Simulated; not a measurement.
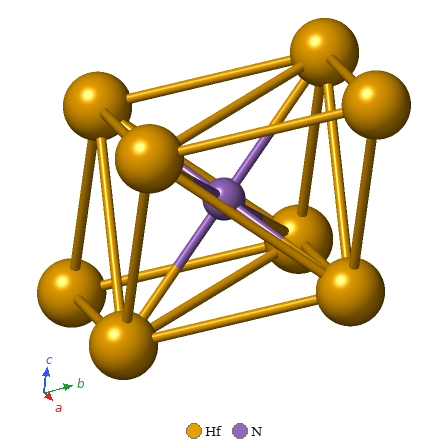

System: HfN, space group Fm-3m (No. 225). The picture shows the cell.

The given structure:
```
CELL_PARAMETERS angstrom
0.00000 2.25900 2.25900
2.25900 0.00000 2.25900
2.25900 2.25900 0.00000
ATOMIC_POSITIONS crystal
Hf 0.00000 0.00000 0.00000
N 0.50000 0.50000 0.50000
```

Calculation: all atoms of one element of a crystal moved along a line, all else fixed, by plane-wave density functional theory with PAW datasets, free energies less that of the undisturbed cell; scalar-relativistic. Level: PBE, no spin polarisation.

```
       setting                                          value
   wave cutoff                                         420 eV
        k mesh                                       18×18×18
   occupations                                       Gaussian
smearing width                                        0.15 eV
       k shift                         (0, 0, 0) (mesh steps)
         start                                       as given
 moved element                                              N
     direction  (0, -0.7071, -0.7071) (Cartesian unit vector)
```

The points at displacement −0.225, −0.075, 0.15 and 0.3 follow from computed ones by symmetry.

What does the calculation give for the energy change and force along the direction (sum over moved atoms) against displacement? The displacement takes the values −0.3000, −0.2250, −0.1500, −0.0750, 0.0000, 0.0375, 0.0750, 0.1125, 0.1500, 0.1875, 0.2250, 0.2625, 0.3000 Å.

The energy rises on both sides of the starting structure, which is therefore a minimum along this path. The energy change is 0.5254 eV/cell at displacement −0.3000 Å and 0.5254 eV/cell at 0.3000 Å; the lowest computed point is at displacement 0.0000 Å (0.0000 eV/cell). The force along the direction (sum over moved atoms) falls from 3.52 eV/Å at displacement −0.3000 Å to −3.52 eV/Å at 0.3000 Å, and changes sign near 0.000 Å. The harmonic force constant k (E = k x²/2 near the start) is 11.9 eV/Å².

```tsv
displacement (Å)	energy change (eV/cell)	force along the direction (sum over moved atoms) (eV/Å)
-0.3000	0.5254	3.52
-0.2250	0.2949	2.61
-0.1500	0.1319	1.74
-0.0750	0.0332	0.88
0.0000	0.0000	0.00
0.0375	0.0083	-0.44
0.0750	0.0332	-0.88
0.1125	0.0745	-1.32
0.1500	0.1319	-1.74
0.1875	0.2053	-2.17
0.2250	0.2949	-2.61
0.2625	0.4016	-3.08
0.3000	0.5254	-3.52
```

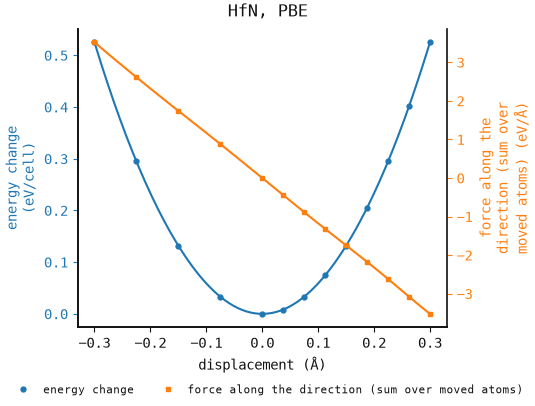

Caveats: no spin polarisation, a magnetic state may lie lower; reference crystal is not relaxed.

Time and hardware: 9 of the runs behind this (PBE single point; inputs of 2 atoms) took 7.3 to 94 s of wall time each (median 67 s), on one thread of Arm Neoverse N1 or Arm Neoverse V1. Launch command: `dft run input.yaml --threads 1 --pin off --max-ram 2560MiB --backend cpu --events-out ev --progress --plain --runs-dir out`. The hosts were shared with other jobs. The program was a development build.
